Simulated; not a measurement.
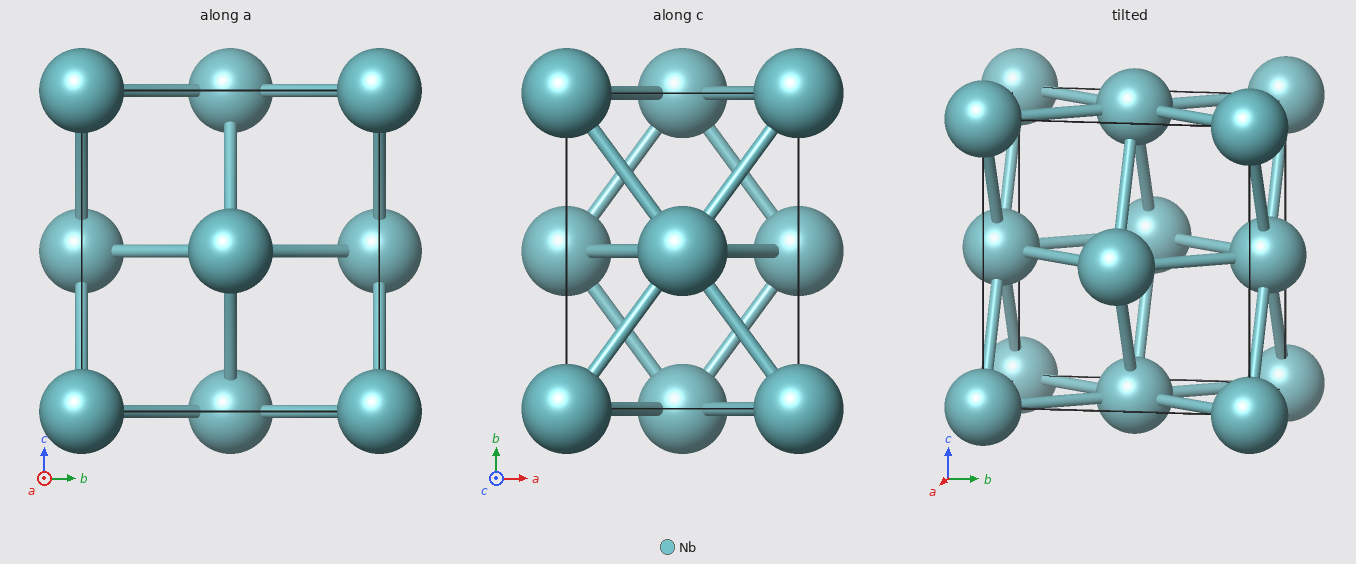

Ball-and-stick representation of a periodic structure, projected along the a axis, along the c axis and slightly off an axis. Lines trace the edges of the conventional unit cell.

Edges and angles: a = 3.33 Å, b = 4.53 Å, c = 4.88 Å, α = 90.00°, β = 90.00°, γ = 90.00°.

### What is the cell content?

4 (niobium), counting shared atoms by their share.

### Identify the Bravais lattice.

Face-centred orthorhombic.

### What is the Hermann-Mauguin symbol of the space group?

Fmmm (No. 69), with Nb on 4a.

### Describe the connectivity.

The bonds build a three-dimensional framework.

The cell started as a structure as deposited in the Crystallography Open Database. The cell was then strained or its atoms displaced on purpose. It went into a calculation with the program.

The r2SCAN single point behind this took 12 s (wall time) on one thread (processor not recorded). The program was a development build.
